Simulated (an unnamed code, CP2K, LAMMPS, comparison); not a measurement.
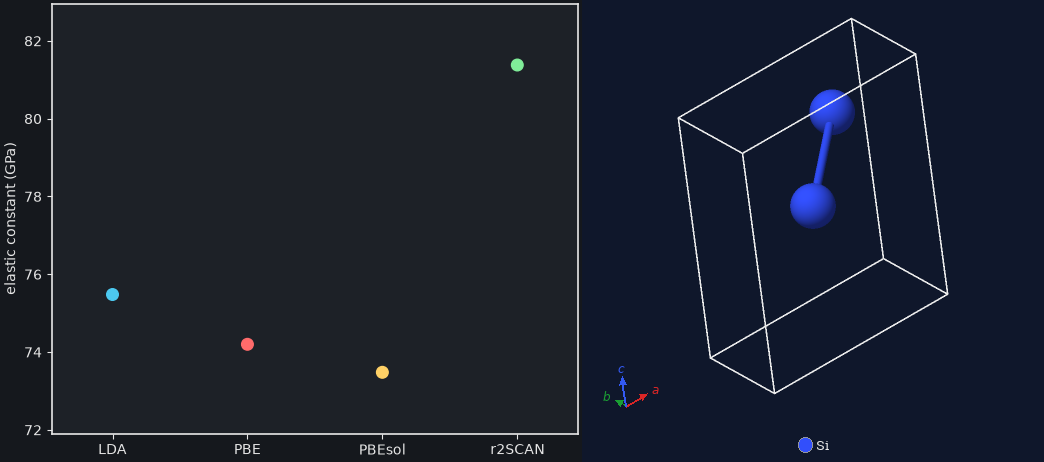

The plot gives the elastic constant C44 of Si (diamond cubic), space group Fd-3m (No. 227) by several levels of theory; the measured value is left out. The cell is drawn beside the plot.

The given structure:
```yaml
crystal:
  lattice:
    - [0.00000, 2.71356, 2.71356]
    - [2.71356, 0.00000, 2.71356]
    - [2.71356, 2.71356, 0.00000]
  atoms:
    - { symbol: Si, position: [0.75000, 0.75000, 0.75000] }
    - { symbol: Si, position: [0.50000, 0.50000, 0.50000] }
```

Calculation (unnamed code): density functional and related methods for the ideal system with static nuclei, beside a published experiment.

measurement temperature 300 K.

The measurement: picosecond acoustics phonon imaging; undoped single-crystal [100] platelet, 42 um thick, Al coated.

Settings: LDA: 420 eV, k mesh 12×12×12, own relaxed cell; PBE: 420 eV, k mesh 10×10×10, own relaxed cell; PBEsol: 420 eV, k mesh 12×12×12, own relaxed cell; r2SCAN: 500 eV, k mesh 10×10×10, own relaxed cell.

Where a cell is printed it is the start; the values come from the cell relaxed at the level named.

What does the experiment give, and which level comes nearest?

Answer. The measured value is 79.5 GPa. Nearest: r2SCAN. From nearest to farthest: r2SCAN 81.38 (+2.4 %); LDA 75.48 (−5.1 %); PBE 74.20 (−6.7 %); PBEsol 73.48 (−7.6 %) (values in GPa). The measurement lies within the span of the levels.

Caveats: about the measurement: Fit of group-velocity curves to imaging pattern; fast transverse mode not detected; values printed as those used for the overlaid curves, close to literature ultrasonic values; about the measurement and the calculation: same tensor component in the cubic axes; adiabatic room-temperature value beside the static one, though the printed value is close to the literature ultrasonic one; runs made as convergence tests (coarser mesh, lower cutoff, thinner slab) are left out here.

Notes kept with the whole set of runs made for this paper; some concern runs or levels that aren't shown here:
- Warning in the output of PBE, cutoff lowered to 240 eV elastic on 10×10×10: Warning: basis.ecutwfc = 240 eV is below the records' recommended 420 eV, and the density's cutoff is lower with it unless basis.ecutrho_ratio is high enough to keep the records' density cutoff: compare with a run at a higher cutoff
- Levels with a program named in square brackets are cheap methods (force fields, semi-empirical and tight-binding models, small bases), run as shipped; force fields were fitted by their makers to measured properties of such substances, so their agreement is no prediction.
- Some levels began from another cell of the same structure; their results are brought to the same axes.
- The levels marked 'coarse k mesh' or 'cutoff lowered' are unconverged on purpose, to show what the saving costs.
- The runs used are flagged as follows: the cutoff lies below the one recommended for the datasets (PBE, cutoff lowered to 240 eV elastic on 10×10×10).
- A check of the database entry that serves as start cell says: about 0.1 % short. It is no reference to that extent; relaxed levels don't depend on it.

Run times: PBE single point in the unnamed code (6 runs), 0.91 to 1.2 s each on 2 threads; PBEsol cell relaxation in the unnamed code, 1.7 s on 2 threads; r2SCAN cell relaxation in the unnamed code, 5.1 s on one thread; PBE+D3(BJ) cell relaxation in the unnamed code, 5.5 s on one thread; LDA elastic-constant run in the unnamed code, 39 s on one thread; PBEsol elastic-constant run in the unnamed code, 64 s on one thread. This isn't a like-for-like benchmark. Some hosts were shared, so the times are rough. The unnamed code was a development build.
